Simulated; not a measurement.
## Run report: MnCuAs, geometry relaxation (part 2 of 2)

The same run, continued: MnCuAs (6 atoms in the cell); DFT PBEsol, scalar-relativistic, plane waves, PAW, spin-polarised; cutoff 420 eV, 10×10×6 k-mesh, Gaussian smearing of 0.1 eV, collinear spins. The structure derives from a Materials Project entry. It belongs to a series of runs on one base structure; here: volume × 1.03, shape and atoms relaxed.

Geometry of the input (Å; fractional positions):
```
3.5769  0.0000  0.0000
0.0000  3.5769  0.0000
0.0000  0.0000  6.4445
Mn 0.0000  0.5000  0.1489
Mn 0.5000  0.0000  0.8511
Cu 0.0000  0.0000  0.5000
Cu 0.5000  0.5000  0.5000
As 0.0000  0.5000  0.7771
As 0.5000  0.0000  0.2229
```

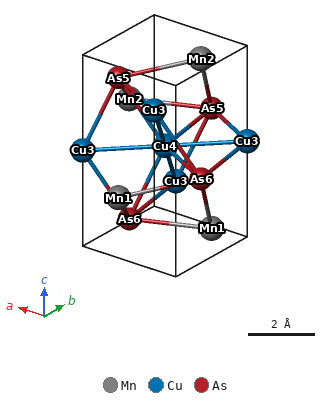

**Figure 1.** The geometry at step 1 of the log (ball-and-stick view of the cell of the calculation, seen at an oblique angle; atoms are numbered from 1 in the order of the input).

What the program printed, continued:
```
relax step   2: F+E_penalty+E_count = -30541.02181570 eV  Δ(F+E_penalty+E_count) = -2.165e-3 eV  max|allowed force component| = 5.548e-2 eV/Å  Δτ_max = 0.0083 Å  P = -2.609 GPa  Ω = 82.454 Å³  energy of the carried Pulay correction = +1.092e-17 eV  fix = [volume]  reactions: volume -2.609 GPa  (9 SCF iters, dr2 threshold 5.94e-7 eV, accepted)
Basis set: ecut = 420 eV, 1589 PW (Γ), exchange–correlation on 48×48×90 points (8 copies of the dense FFT grid, shifted against one another)
iter 1 solved again at ethr=1.98e-6 eV; its pass at ethr=3.10e-3 eV (dr2=1.94e-3 eV) is discarded
SCF iter   1: F=—  HF=-30541.023632 eV  |F-HF|=—  |Δ(HF+E_count)|=         —  Δρ=2.51e-3 (↑2.11e-3 ↓2.51e-3)  dr2=1.93e-3  dr2_m=3.50e-3  M=-6.171 μB ∫|m|=6.698 μB  β_m=0.65  ethr=1.98e-6  ⟨swp⟩=2.0  Hψ=50579  notcnv=0
preconditioner: auto → Kerker (q_TF=auto, 2.304 Å⁻¹)  [metal: Δε(μ)=0.005 eV  Ē_g=8.634 eV  σ=0.100 eV  W_gap=0.03  n_scr=16 (ndim 8)  ℏωp=27.7 eV  f_vac=0.000  D(μ)=4.26/eV (n_scr^D=38)]
spin=Collinear: Kerker preconditioning applied to the charge; magnetization (m = ρ↑ − ρ↓) channel mixes plain (no charge-response kernel on spin).
SCF iter   2: F=—  HF=-30541.023559 eV  |F-HF|=—  |Δ(HF+E_count)|=   7.35e-5  Δρ=1.11e-3 (↑1.11e-3 ↓1.02e-3)  dr2=1.95e-3  dr2_m=2.93e-4  M=-6.168 μB ∫|m|=6.696 μB  β_m=0.51  ethr=1.97e-6  ⟨swp⟩=2.0  Hψ=18074  notcnv=0
SCF iter   3: F=—  HF=-30541.023721 eV  |F-HF|=—  |Δ(HF+E_count)|=   1.62e-4  Δρ=1.15e-3 (↑1.15e-3 ↓1.03e-3)  dr2=1.30e-3  dr2_m=3.95e-4  M=-6.182 μB ∫|m|=6.709 μB  β_m=0.44  ethr=1.97e-6  ⟨swp⟩=2.0  Hψ=18827  notcnv=0
SCF iter   4: F=—  HF=-30541.023436 eV  |F-HF|=—  |Δ(HF+E_count)|=   2.85e-4  Δρ=3.68e-4 (↑3.68e-4 ↓2.83e-4)  dr2=1.15e-4  dr2_m=6.41e-5  M=-6.187 μB ∫|m|=6.714 μB  β_m=0.53  ethr=1.32e-6  ⟨swp⟩=2.0  Hψ=13636  notcnv=0
SCF iter   5: F=—  HF=-30541.023485 eV  |F-HF|=—  |Δ(HF+E_count)|=   4.94e-5  Δρ=2.03e-4 (↑2.03e-4 ↓1.23e-4)  dr2=5.09e-5  dr2_m=1.34e-5  M=-6.195 μB ∫|m|=6.721 μB  β_m=0.77  ethr=1.17e-7  ⟨swp⟩=2.0  Hψ=11955  notcnv=0
SCF iter   6: F=—  HF=-30541.023502 eV  |F-HF|=—  |Δ(HF+E_count)|=   1.65e-5  Δρ=9.32e-5 (↑6.00e-5 ↓9.32e-5)  dr2=8.67e-6  dr2_m=1.57e-6  M=-6.204 μB ∫|m|=6.730 μB  β_m=0.88  ethr=5.19e-8  ⟨swp⟩=2.0  Hψ=15571  notcnv=0
SCF iter   7: F=—  HF=-30541.023502 eV  |F-HF|=—  |Δ(HF+E_count)|=   1.85e-7  Δρ=3.23e-5 (↑2.28e-5 ↓3.23e-5)  dr2=1.58e-6  dr2_m=6.33e-8  M=-6.203 μB ∫|m|=6.729 μB  β_m=0.80  ethr=8.84e-9  ⟨swp⟩=2.0  Hψ=11729  notcnv=0
SCF iter   8: F=—  HF=-30541.023502 eV  |F-HF|=—  |Δ(HF+E_count)|=   1.26e-7  Δρ=8.20e-6 (↑8.20e-6 ↓5.60e-6)  dr2=1.19e-7  dr2_m=1.86e-9  M=-6.203 μB ∫|m|=6.729 μB  β_m=0.90  ethr=1.61e-9  ⟨swp⟩=2.0  Hψ=13744  notcnv=0
SCF iter   9: F=—  HF=-30541.023502 eV  |F-HF|=—  |Δ(HF+E_count)|=   1.98e-7  Δρ=3.60e-6 (↑3.60e-6 ↓1.24e-6)  dr2=1.73e-8  dr2_m=1.95e-9  M=-6.202 μB ∫|m|=6.728 μB  β_m=0.80  ethr=1.22e-10  ⟨swp⟩=2.0  Hψ=17419  notcnv=0
SCF iter  10: F=-30541.023502 eV  HF=-30541.023502 eV  |F-HF|=4.21e-8  |Δ(HF+E_count)|=   2.85e-8  Δρ=4.44e-6 (↑4.44e-6 ↓2.51e-6)  dr2=4.78e-8  dr2_m=9.04e-10  M=-6.202 μB ∫|m|=6.728 μB  ethr=1.77e-11  ⟨swp⟩=5.0  Hψ=57864  notcnv=0
SCF 3 converged in 10 iterations: F = -30541.023502 eV  dr2 = 4.78e-8
relax step   3: F+E_penalty+E_count = -30541.02350208 eV  Δ(F+E_penalty+E_count) = -1.686e-3 eV  max|allowed force component| = 6.396e-3 eV/Å  Δτ_max = 0.0162 Å  P = -2.171 GPa  Ω = 82.454 Å³  energy of the carried Pulay correction = -1.638e-17 eV  fix = [volume]  reactions: volume -2.171 GPa  (10 SCF iters, dr2 threshold 2.45e-7 eV, accepted)
Basis set: ecut = 420 eV, 1589 PW (Γ), exchange–correlation on 50×50×90 points (8 copies of the dense FFT grid, shifted against one another)
Initial wavefunctions: pseudopotential atomic-orbital guess (no wavefunctions were taken with the density)
iter 1 solved again at ethr=1.51e-8 eV; its pass at ethr=3.10e-3 eV (dr2=1.48e-5 eV) is discarded
SCF iter   1: F=—  HF=-30541.023488 eV  |F-HF|=—  |Δ(HF+E_count)|=         —  Δρ=7.37e-5 (↑7.23e-5 ↓7.37e-5)  dr2=3.76e-7  dr2_m=1.00e-8  M=-6.202 μB ∫|m|=6.728 μB  β_m=0.65  ethr=1.51e-8  ⟨swp⟩=3.4  Hψ=64847  notcnv=0
preconditioner: auto → Kerker (q_TF=auto, 2.304 Å⁻¹)  [metal: Δε(μ)=0.003 eV  Ē_g=8.639 eV  σ=0.100 eV  W_gap=0.02  n_scr=16 (ndim 8)  ℏωp=27.7 eV  f_vac=0.000  D(μ)=4.27/eV (n_scr^D=38)]
spin=Collinear: Kerker preconditioning applied to the charge; magnetization (m = ρ↑ − ρ↓) channel mixes plain (no charge-response kernel on spin).
SCF iter   2: F=—  HF=-30541.023496 eV  |F-HF|=—  |Δ(HF+E_count)|=   7.63e-6  Δρ=2.64e-5 (↑2.59e-5 ↓2.64e-5)  dr2=5.06e-8  dr2_m=1.89e-9  M=-6.202 μB ∫|m|=6.728 μB  β_m=0.65  ethr=3.83e-10  ⟨swp⟩=1.8  Hψ=11909  notcnv=0
SCF iter   3: F=—  HF=-30541.023497 eV  |F-HF|=—  |Δ(HF+E_count)|=   1.02e-6  Δρ=2.19e-6 (↑2.19e-6 ↓1.85e-6)  dr2=6.83e-9  dr2_m=3.25e-10  M=-6.202 μB ∫|m|=6.728 μB  β_m=0.54  ethr=5.16e-11  ⟨swp⟩=2.0  Hψ=14335  notcnv=0
SCF iter   4: F=—  HF=-30541.023497 eV  |F-HF|=—  |Δ(HF+E_count)|=   5.49e-8  Δρ=9.31e-7 (↑9.31e-7 ↓6.76e-7)  dr2=9.47e-10  dr2_m=2.87e-10  M=-6.202 μB ∫|m|=6.728 μB  β_m=0.66  ethr=6.97e-12  ⟨swp⟩=2.0  Hψ=18146  notcnv=0
SCF iter   5: F=—  HF=-30541.023497 eV  |F-HF|=—  |Δ(HF+E_count)|=  1.89e-10  Δρ=9.00e-7 (↑4.97e-7 ↓9.00e-7)  dr2=1.30e-10  dr2_m=3.38e-10  M=-6.202 μB ∫|m|=6.728 μB  β_m=0.67  ethr=1.00e-12  ⟨swp⟩=2.1  Hψ=14676  notcnv=0
SCF iter   6: F=-30541.023497 eV  HF=-30541.023497 eV  |F-HF|=9.09e-11  |Δ(HF+E_count)|=  1.16e-10  Δρ=1.96e-7 (↑1.90e-7 ↓1.96e-7)  dr2=1.03e-10  dr2_m=3.01e-13  M=-6.202 μB ∫|m|=6.728 μB  ethr=1.00e-12  ⟨swp⟩=4.1  Hψ=46949  notcnv=0
SCF 4 converged in 6 iterations: F = -30541.023497 eV  dr2 = 1.03e-10
relax step   4: F+E_penalty+E_count = -30541.02349672 eV  Δ(F+E_penalty+E_count) = +5.359e-6 eV  max|allowed force component| = 6.380e-3 eV/Å  Δτ_max = 0.0000 Å  P = -2.171 GPa  Ω = 82.454 Å³  fix = [volume]  reactions: volume -2.171 GPa  stress off target by 1.47e-2 GPa on what of the cell is left free  SCF on the basis re-selected at this cell (its energy is not comparable with the rows above)  (6 SCF iters)
basis re-selected at this cell: Δ(F+E_penalty+E_count) = +5.359e-6 eV, ΔP = +0.000 GPa vs the last step (what re-selecting the basis moved, of the pressure what is left beyond the Pulay correction that the steps carried, after the strain that the cell walked since its last selection, with what the two solves' SCF thresholds leave and, on support functions, any second-order correction that the steps lacked; it is no measure of the basis error at this ecutwfc). The dense FFT grid was sized anew with the basis: this SCF ran on 25×25×45 points, the steps before it on 24×24×45, so part of this shift can come from that change (see relax.cell in the input reference). This SCF's stress stands 1.47e-2 GPa from its target on what of the cell is left free (relax.cell.stress_tol is 1.00e-1 GPa) and its largest allowed force component is 6.38e-3 eV/Å (relax.f_tol is 1.00e-2 eV/Å): within both
WARN: an SCF from antiferromagnetic starting moments (3.10, -3.10, 0.00, 0.00, 0.00, 0.00 Bohr magnetons, atom by atom) was not made, by what the run has read of turns of its moments that order reads lower: the deck asks for what bars it, or types moments that do (magnetization.spin_polarized, in the input reference, names some of the keys), or the run goes by scf.lower_state_search: light, the default, which as a rule tries one only behind a close that has lost an order of both signs, or on which an open d or half-filled 4f shell of a PAW file has lost a moment that was set nearer to Hund's than to what is left; or, under a Hubbard U, one that names an f shell that the input leaves bare beside given moments, or a larger moment for a shell of low spin that is given one. standard, with a start from the atoms, tries one behind each close (in a relaxation, ahead of its steps or at their end). To set out from that order, type those moments (crystal.atoms[].spin; where shells were raised to Hund's moment, beside crystal.symmetry.detect: false) under scf.lower_state_search: light. The bands of the close that named these starting moments, or of the one ahead of a search that led to it (under cold or Methfessel-Paxton smearing those of the Gaussian ahead of it) read a cost of -223.84 meV for the turn to them, carried on from a small turn (-223.84 by the pairs of d shells alone)
SCF converged after 6 iterations
Magnetization: -6.2018 μB (45.8991 up, 52.1009 down)
Absolute magnetization: 6.7345 μB (∫|ρ↑−ρ↓|, with the PAW one-centre terms)
Spin contamination: 0.2584 ħ² per cell (⟨S²⟩ above its minimum at these occupations)
Per-site moments (μB) at R_I (Å): [(-2.959255434123624, 0.9921184257952004), (-2.959255434123625, 0.9921184257952), (-0.016790850077309374, 1.0387210594731953), (-0.016790850077309454, 1.0387210594731953), (0.03350432306914249, 0.9921184257952004), (0.03350432306914203, 0.9921184257952)]
Free energy (F): -30541.023497 eV
Harris-Foulkes:  -30541.023497 eV  (|F-HF|=9.09e-11)
Internal energy: -30541.002162 eV  (E = F + TS)
E sigma→0 (E₀):  -30541.012829 eV
Entropy (-TS):   -0.021335 eV (-3.556 meV/atom)
Fermi energy:    16.365049 eV
--- Per-component energies (eV) ---
  E_band       = -1501.063977
  E_kinetic    = 1422.120549
  E_local      = -15677.424651  (includes V_loc(G=0)·N_el)
  E_nonlocal   = -48.609513
  E_hartree    = 7270.337167
  E_xc         = -561.821529
  E_vxc        = -680.482359  (∫ρ·V_xc dr)
  E_paw        = -9394.485915  (= ΣΔE_a)
  E_vpaw       = -1057.342606  (= ΣTr[D̂ρ^β])
  E_aug_tail   = 0.000525  (compensation charges beyond the density's cutoff)
  E_ewald      = -13553.803358
  E_core_change = 2.684562  (= ΣΔE_core)
  E_smearing   = -0.021335  (= −TS)
  E_closure    = 0.000000  (closes the sum)
  Σ components = -30541.023497   (vs F -30541.023497, Δ=0.00e0)
--- Forces (eV/Å), atoms counted from 1 ---
  atom   1  Mn    -0.00000000     0.00000000     0.00403620
  atom   2  Mn     0.00000000     0.00000000    -0.00403620
  atom   3  Cu    -0.00000000     0.00000000     0.00000000
  atom   4  Cu     0.00000000     0.00000000    -0.00000000
  atom   5  As     0.00000000     0.00000000    -0.00638022
  atom   6  As    -0.00000000     0.00000000     0.00638022
  max |Σ_I F_I| component: 8.33e-17 eV/Å
--- Stress (GPa, compression-positive) ---
       -2.163188       0.000000      -0.000000
        0.000000      -2.163188      -0.000000
       -0.000000      -0.000000      -2.185242
  P = ⅓ Tr σ = -2.1705 GPa (-21.705 kbar)
--- Band table (eV; the first three rows and the last of 168) ---
  k-point 0 ↑: bands = ["-96.6091", "-96.5989", "-60.8774", "-60.8734", "-54.1582", "-54.1582", "-54.1577", "-54.1464", "-54.1019", "-54.1019", "-29.8454", "-29.8454", "-29.8397", "-29.8288", "-29.8288", "-29.8192", "-19.7892", "-19.7882", "-19.7867", "-19.7860", "-19.7837", "-19.7829", "-19.7813", "-19.7813", "-19.7799", "-19.7799", "2.4482", "3.9651", "8.6151", "11.1248", "11.6052", "11.6052", "11.7600", "12.3502", "12.7354", "13.0475", "13.0475", "13.2994", "13.7387", "14.1959", "14.2411", "14.2411", "15.3175", "16.0097", "16.1371", "16.1371", "16.1952", "16.1952", "16.2929", "16.3682", "16.9576", "18.2610", "18.7126", "18.7126", "19.6787", "19.8324", "22.0585", "22.0585", "22.2517", "23.1977", "23.5177", "24.9954", "25.9608"]
  k-point 1 ↑: bands = ["-96.6091", "-96.5989", "-60.8774", "-60.8734", "-54.1582", "-54.1582", "-54.1576", "-54.1464", "-54.1019", "-54.1019", "-29.8454", "-29.8454", "-29.8396", "-29.8288", "-29.8288", "-29.8193", "-19.7892", "-19.7882", "-19.7867", "-19.7861", "-19.7837", "-19.7829", "-19.7813", "-19.7813", "-19.7799", "-19.7799", "2.5253", "3.8234", "8.7993", "11.0152", "11.6084", "11.6084", "11.7603", "12.3871", "12.7598", "13.0601", "13.0601", "13.1458", "13.7387", "14.1959", "14.2213", "14.2213", "15.1698", "15.8437", "15.8437", "16.1315", "16.3614", "16.4626", "16.5178", "16.5178", "16.9643", "18.3702", "18.7048", "18.7048", "19.7629", "19.8236", "22.0975", "22.0975", "22.2410", "22.5642", "23.2074", "25.6588", "26.1326"]
  k-point 2 ↑: bands = ["-96.6091", "-96.5989", "-60.8774", "-60.8734", "-54.1582", "-54.1582", "-54.1576", "-54.1464", "-54.1019", "-54.1019", "-29.8454", "-29.8454", "-29.8396", "-29.8288", "-29.8288", "-29.8193", "-19.7893", "-19.7881", "-19.7867", "-19.7861", "-19.7835", "-19.7831", "-19.7812", "-19.7812", "-19.7799", "-19.7799", "2.7479", "3.4811", "9.2461", "10.6800", "11.6149", "11.6149", "11.7609", "12.5010", "12.8120", "12.8814", "13.0858", "13.0858", "13.7387", "14.1839", "14.1839", "14.1959", "14.9443", "15.6095", "15.6095", "16.3015", "16.3483", "16.7155", "16.8217", "16.8217", "16.9774", "18.6589", "18.6664", "18.6664", "19.7705", "19.9665", "21.5958", "22.2079", "22.2079", "22.2214", "23.2249", "25.0195", "26.5587"]
  k-point 83 ↓: bands = ["-96.6549", "-96.6549", "-64.1574", "-64.1574", "-54.2154", "-54.2154", "-54.2050", "-54.2050", "-54.1381", "-54.1381", "-33.1477", "-33.1477", "-33.1296", "-33.1296", "-32.8968", "-32.8968", "-19.7893", "-19.7893", "-19.7814", "-19.7814", "-19.7775", "-19.7775", "-19.7762", "-19.7762", "-19.7630", "-19.7630", "4.7769", "4.7769", "9.7306", "9.7306", "10.9084", "10.9084", "11.3551", "11.3551", "12.0670", "12.0670", "12.1182", "12.1182", "13.0337", "13.0337", "13.2213", "13.2213", "13.3179", "13.3179", "14.2789", "14.2789", "14.4847", "14.4847", "14.5854", "14.5854", "15.7788", "15.7788", "15.8046", "15.8046", "19.1292", "19.1292", "20.1730", "20.1730", "20.6503", "20.6503", "22.1278", "22.1278", "30.1801"]
--- Relaxed structure (3 steps of the walk, 3 accepted, 1 SCFs on fresh bases) ---
  F+E_penalty+E_count = -30541.02349672 eV   max|allowed force component| = 6.380e-3 eV/Å   (the final SCF, on the basis selected at the relaxed cell)
  cell:  # Å, volume = 82.4538 Å³
    - [3.5927240536010077, -1.5827516896795041e-34, 0.0]
    - [-1.5827516896795041e-34, 3.5927240536010077, 0.0]
    - [0.0, 0.0, 6.387968962945201]
  atoms:
    - { symbol: Mn, position: [4.41682990537519e-36, 0.5, 0.1527552003786943] }
    - { symbol: Mn, position: [0.5, 1.121734579142905e-36, 0.847244799621306] }
    - { symbol: Cu, position: [-5.468456073321667e-36, 2.804336447857264e-37, 0.5000000000000001] }
    - { symbol: Cu, position: [0.5, 0.5, 0.5000000000000001] }
    - { symbol: As, position: [8.413009343571787e-37, 0.5, 0.7762449838080058] }
    - { symbol: As, position: [0.5, -9.815177567500458e-37, 0.22375501619199445] }
--- Löwdin populations: 6 sites ---
  site symbol       q [e]    m [muB]
     0     Mn     14.4385    -3.1984
     1     Mn     14.4385    -3.1984
     2     Cu     18.4847     0.0035
     3     Cu     18.4847     0.0035
     4     As     15.6750     0.0488
     5     As     15.6750     0.0488
  spilling = 0.008199 (of n_electrons = 98.000000)
```

Trajectory as extended XYZ (Å, eV, eV/Å), 4 frames, from step=1 to step=4:
```
6
Lattice="3.5769 0.0000 0.0000 0.0000 3.5769 0.0000 0.0000 0.0000 6.4445" Properties=species:S:1:pos:R:3:forces:R:3 step=1 energy=-30541.01965 pressure_GPa=-2.81
Mn    0.0000    1.7885    0.9599    0.0000   0.0000   0.0756
Mn    1.7885    0.0000    5.4847    0.0000   0.0000  -0.0756
Cu    0.0000    0.0000    3.2223    0.0000   0.0000   0.0000
Cu    1.7885    1.7885    3.2223    0.0000   0.0000   0.0000
As    0.0000    1.7885    5.0080    0.0000   0.0000  -0.0975
As    1.7885    0.0000    1.4366    0.0000   0.0000   0.0975
6
Lattice="3.5819 0.0000 0.0000 0.0000 3.5819 0.0000 0.0000 0.0000 6.4267" Properties=species:S:1:pos:R:3:forces:R:3 step=2 energy=-30541.02182 pressure_GPa=-2.61
Mn    0.0000    1.7909    0.9655    0.0000   0.0000   0.0444
Mn    1.7909    0.0000    5.4612    0.0000   0.0000  -0.0444
Cu    0.0000    0.0000    3.2134    0.0000   0.0000   0.0000
Cu    1.7909    1.7909    3.2134    0.0000   0.0000   0.0000
As    0.0000    1.7909    4.9915    0.0000   0.0000  -0.0555
As    1.7909    0.0000    1.4352    0.0000   0.0000   0.0555
6
Lattice="3.5927 0.0000 0.0000 0.0000 3.5927 0.0000 0.0000 0.0000 6.3880" Properties=species:S:1:pos:R:3:forces:R:3 step=3 energy=-30541.02350 pressure_GPa=-2.17
Mn    0.0000    1.7964    0.9758    0.0000   0.0000   0.0040
Mn    1.7964    0.0000    5.4122    0.0000   0.0000  -0.0040
Cu    0.0000    0.0000    3.1940    0.0000   0.0000   0.0000
Cu    1.7964    1.7964    3.1940    0.0000   0.0000   0.0000
As    0.0000    1.7964    4.9586    0.0000   0.0000  -0.0064
As    1.7964    0.0000    1.4293    0.0000   0.0000   0.0064
6
Lattice="3.5927 0.0000 0.0000 0.0000 3.5927 0.0000 0.0000 0.0000 6.3880" Properties=species:S:1:pos:R:3:forces:R:3 step=4 energy=-30541.02350 pressure_GPa=-2.17
Mn    0.0000    1.7964    0.9758    0.0000   0.0000   0.0040
Mn    1.7964    0.0000    5.4122    0.0000   0.0000  -0.0040
Cu    0.0000    0.0000    3.1940    0.0000   0.0000   0.0000
Cu    1.7964    1.7964    3.1940    0.0000   0.0000   0.0000
As    0.0000    1.7964    4.9586    0.0000   0.0000  -0.0064
As    1.7964    0.0000    1.4293    0.0000   0.0000   0.0064
```

Results in brief:

```tsv
quantity	value
outcome	converged
space group (tolerance 0.01 Å)	P4/nmm (129)
electrons treated	98
free energy	−30541.0235 eV
Fermi energy	16.365 eV
gap on the k-point mesh	none (metallic)
net moment of the cell	−6.20 μB
integrated absolute moment	6.73 μB
pressure	−2.17 GPa
final volume	82.45 Å³
largest force (length of the vector) at the end	0.006 eV/Å
final cell	a = 3.593 Å, b = 3.593 Å, c = 6.388 Å, α = 90.00°, β = 90.00°, γ = 90.00°
hardware	2 threads of Arm Neoverse V1, 24 GiB of memory available, shared host
wall time	2.8 min (CPU time 5.4 min)
peak memory	0.88 GiB
```

The electronic state found may not be the lowest one. Warnings of the run: another magnetic order may lie lower.
